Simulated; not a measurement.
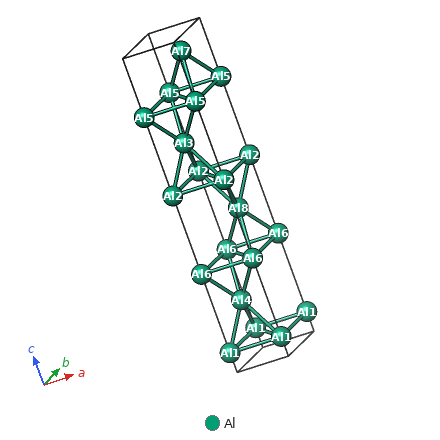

Four computed energy maps of cells of Al. The picture above is the structure of the first map.

Map 1

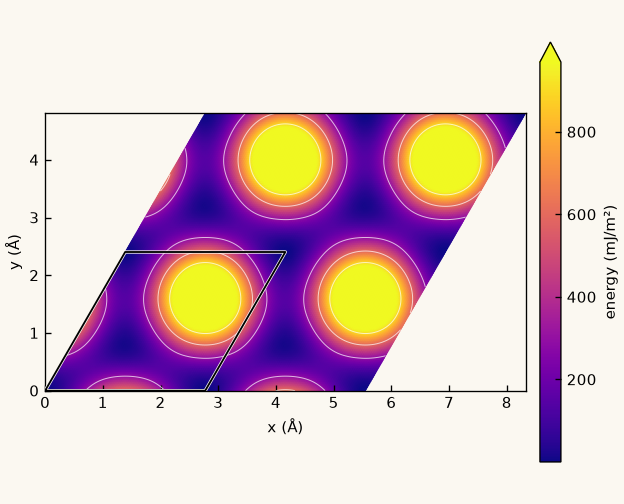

Al (P6_3/mmc, No. 194; 8 atoms in the cell). 
- Gamma surface: rigid slide across a plane, one fault a cell; the plane is (0 0 1) of the conventional cell.
- Places are given modulo a cell vector. The map is drawn in real space over the plane of the slide.
- Nothing is relaxed (rigid halves, spacing across the cut fixed).
- The scan uses a 9 × 9 grid; 19 points were computed and 62 follow by symmetry.
- All energies are given in mJ/m² relative to the lowest grid point.
- Method: DFT LDA+D3(BJ), scalar-relativistic, plane waves, PAW. Settings: cutoff 420 eV, k-mesh 16×16×3 in the order of the run's cell vectors, gaussian smearing 0.15 eV, no spin polarisation.

In the figure: a smooth colour map with a few white contour lines, the outline of one cell of the 2 × 2 shown, one colour for all values above the top of the scale. Between grid points the surface is interpolated.

Map 2

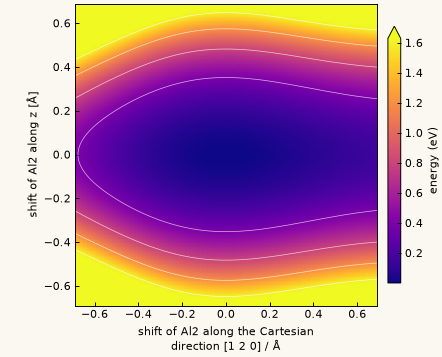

Al (P6_3/mmc, No. 194; 4 atoms in the cell). One atom moved over a plane, all else fixed (x along [1 0 0], y along [1 2 0], z along [0 0 1] of the conventional cell). Coordinates scanned: (1) shift of Al2 along the Cartesian direction [1 2 0]; (2) shift of Al2 along z. Nothing is relaxed (all other atoms fixed). The grid has 11 × 11 points; 66 points were computed and 55 follow by symmetry. Points are written as (first, second). Energies: eV per cell, counted from the lowest grid point. Computed with an electronic-structure code, DFT LDA+D3(BJ), scalar-relativistic, plane waves, PAW. Settings: cutoff 420 eV, k-mesh 18×18×6 in the order of the run's cell vectors, gaussian smearing 0.15 eV, no spin polarisation.

The picture shows a smooth colour map with a few white contour lines, one colour for all values above the top of the scale. Between grid points the surface is interpolated.

Map 3

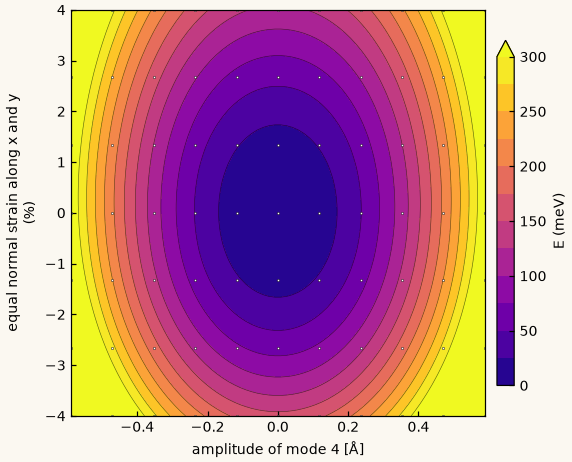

Al (P6_3/mmc, No. 194; 4 atoms in the cell). The energy is mapped over a normal mode and a strain (zone-centre modes of the 4-atom cell of this scan) (x along [1 0 0], y along [1 2 0], z along [0 0 1] of the conventional cell). Coordinates scanned: (1) amplitude of mode 4 (93 cm⁻¹), largest displacement in the unstrained cell; (2) equal normal strain along x and y. Nothing is relaxed (the pattern is fixed in fractional coordinates). The scan uses an 11 × 7 grid; 42 points were computed and 35 follow by symmetry. Points are written as (first, second). Energies are in meV per cell, from the lowest grid point. Method: DFT LDA+D3(BJ), scalar-relativistic, plane waves, PAW. Settings: cutoff 420 eV, k-mesh 18×18×6 in the order of the run's cell vectors, gaussian smearing 0.15 eV, no spin polarisation.

The picture shows filled contours, dots at the grid points, one colour for all values above the top of the scale. Between grid points the surface is interpolated.

Map 4

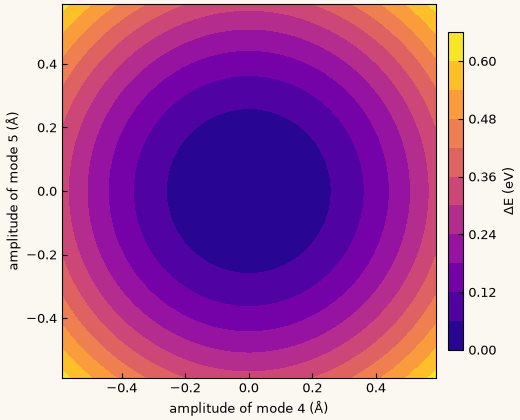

Al (P6_3/mmc, No. 194; 4 atoms in the cell). The energy is mapped over two normal modes frozen in (zone-centre modes of the 4-atom cell of this scan). The first coordinate is: amplitude of mode 4 (93 cm⁻¹), largest displacement; the second: amplitude of mode 5 (93 cm⁻¹), largest displacement. Nothing is relaxed (the cell and all other modes fixed). The grid has 9 × 9 points; 25 points were computed and 56 follow by symmetry. Points are written as (first, second). Energies: eV per cell, counted from the lowest grid point. This map comes from DFT LDA+D3(BJ), scalar-relativistic, plane waves, PAW. Settings: cutoff 420 eV, k-mesh 18×18×6 in the order of the run's cell vectors, gaussian smearing 0.15 eV, no spin polarisation.

Drawn: filled contours. Between grid points the surface is interpolated.

What does each map show?

Answer. Map 1: The lowest grid point is at (0/9, 0/9) of the cell vectors. A higher local minimum lies near (3/9, 3/9) of the cell vectors (14 mJ/m² above the lowest at that grid point). These are metastable stacking faults of the rigid slide. The highest grid point, (6/9, 6/9) of the cell vectors, lies 1468 mJ/m² above the lowest. On the interpolated surface the easiest way out of the lowest well to the well at (3/9, 3/9) of the cell vectors passes a barrier of about 145 mJ/m².
Map 2: The lowest grid point is at (0.000 Å, 0.000 Å). No other kind of well shows on this grid. The highest grid point, (−0.690 Å, −0.690 Å), lies 3.94 eV above the lowest. Fitted over the points near the minimum, the curvatures are about 1.4 and 5.9 eV/Å² along the soft and the stiff direction.
Map 3: The lowest grid point is at (0.000 Å, 0.00 %). It is the only kind of minimum in the scanned range. The highest grid point, (−0.588 Å, −4.00 %), lies 500 meV above the lowest.
Map 4: The lowest grid point is at (0.000 Å, 0.000 Å). It is the only kind of minimum in the scanned range. The highest grid point, (−0.588 Å, −0.588 Å), lies 0.622 eV above the lowest.

Maps 1, 2, 3, 4 start from a relaxed reference structure. Do they show a way to lower its energy?

Answer. No. In each of them the reference is the lowest point, within the accuracy of the grid, so it is stable against the distortions scanned (other distortions weren't tried).

PAW datasets: the set soft_1.

Cost: 4 timed runs behind this (inputs of 4 to 8 atoms) needed 13 to 21 min of wall time each, on 2 to 4 threads of Arm Neoverse N1 or Arm Neoverse V1. Launch command of the longest: `dft run input.yaml --threads 2 --pin off --max-ram 4096MiB --backend cpu --events-out ev --progress --plain --runs-dir out`. The hosts were shared, so the times are rough. The program was a development build.
